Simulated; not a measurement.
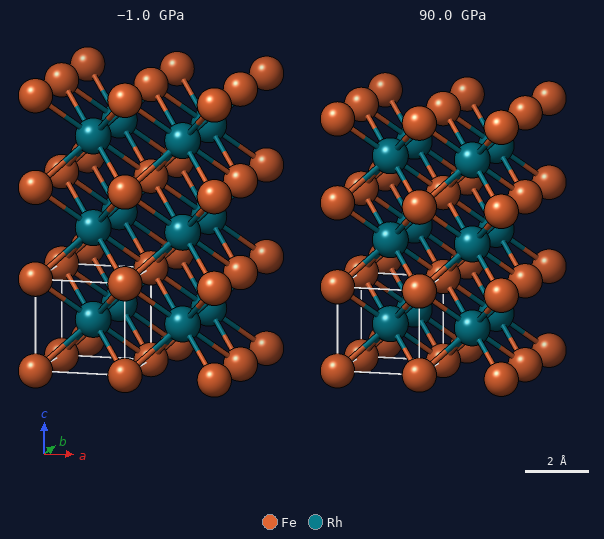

A crystal of FeRh (set up in Pm-3m), relaxed (cell and atoms) at several target pressures. The picture shows the first and the last member. Style: ball-and-stick. Shown: the cell of the calculation, repeated 2 × 2 × 3 with one cell outlined, slightly off an axis.

Computed with an electronic-structure code: DFT PBEsol, scalar-relativistic, plane waves, PAW. (plane-wave cutoff 420 eV; k-point mesh 14 × 14 × 14 at −1.0 to 25.0, 16 × 16 × 16 at 50.0 and 90.0 GPa; occupations gaussian; smearing width 0.1 eV; collinear spin; cell and atoms relaxed; force threshold 0.008 eV/Å)

```tsv
pressure (GPa)	volume (Å³/atom)	a (Å)
−1.0	13.102	2.970
0.0	13.043	2.966
1.0	12.985	2.961
4.0	12.818	2.949
12.0	12.430	2.919
25.0	11.877	2.875
50.0	?	?
90.0	10.061	2.720
```

Fill in the missing row.

Answer. Murnaghan's form V = V₀(1 + B′P/B₀)^(−1/B′), with V₀ = 13.043 Å³ from the row at zero pressure, fits the other rows with B₀ = 232 GPa and B′ = 2.92 (largest miss 0.007 Å³). At 50.0 GPa it gives 13.043 × (1 + 2.92 × 50.0/232)^(−1/2.92) = 11.035 Å³ per atom. The calculation gives 10.990 Å³/atom (a = 2.801 Å). The estimate is 0.045 Å³/atom too high. From the first member to the last: Rh–Rh 2.970 → 2.720 Å, Fe–Rh 2.572 → 2.355 Å.

The whole series:

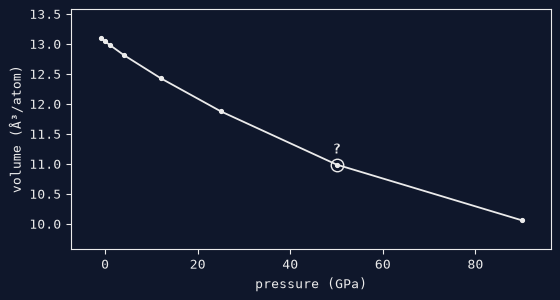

The cells carry a magnetic moment (4.2 to 2.6 μB per cell, summed over the sites, first to last member); only the order that this cell allows was tried.

Cost: 8 of the runs behind this (inputs of 2 atoms) took 7.5 to 17 s of wall time each (median 13 s), on one thread (processor not recorded). Among them: PBEsol cell relaxation, 16 s. The program was a development build.
